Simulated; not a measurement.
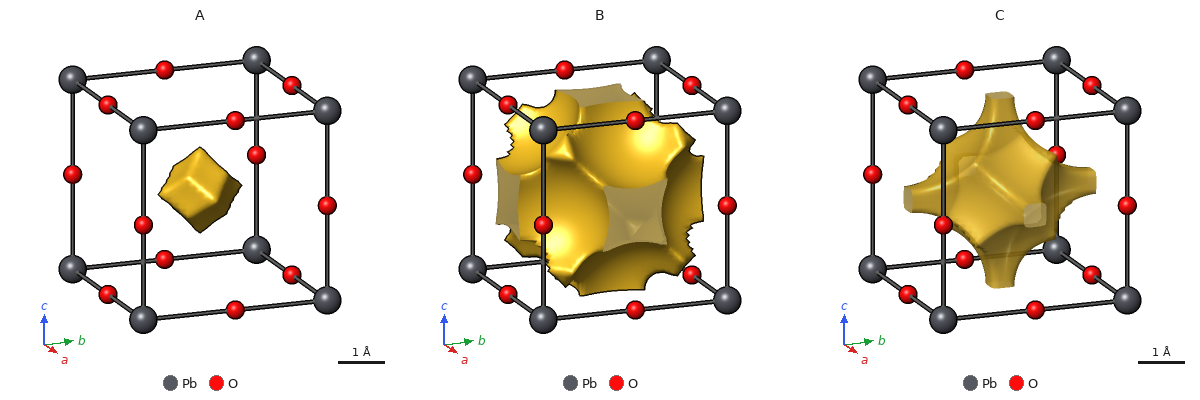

Three surfaces of the space that a probe's centre can reach in BaPbO$_{3}$ (Pm-3m, No. 221), computed for probe radii of 0.30, 0.65, 1.15 Å, in shuffled order. Pale faces close the region where the drawn box cuts it.

Atoms are hard spheres with Shannon crystal radii (six-coordinate where tabulated): Pb 0.92 Å, O 1.26 Å. The Ba atoms were taken out first, so the holes are those of the remaining framework.

The cell is taken from the end point of a relaxation with DFT PBE, scalar-relativistic, plane waves, PAW.

```
CELL_PARAMETERS angstrom
4.34995 0.00000 0.00000
0.00000 4.34995 0.00000
0.00000 0.00000 4.34995
ATOMIC_POSITIONS crystal
Ba 0.50000 0.50000 0.50000
Pb 0.00000 0.00000 0.00000
O 0.50000 0.00000 0.00000
O 0.00000 0.50000 0.00000
O 0.00000 0.00000 0.50000
```

> Which panel belongs to which radius, and what does each show?

B: 0.30 Å, a three-dimensional network, 38 % of the volume. C: 0.65 Å, a three-dimensional network, 15 % of the volume. A: 1.15 Å, isolated pockets that do not connect across cells, 2.3 % of the volume. The larger the probe, the smaller the space left to it.

The PBE cell relaxation behind this (15 atoms in its input) took 55 s of wall time on 2 threads of Arm Neoverse V2, with a peak memory of 0.9 GiB. The command was `dft run input.yaml --threads 2 --pin off --max-ram 5120MiB --backend cpu --events-out ev --progress --plain --runs-dir out`. The host was shared, and the program was a development build.
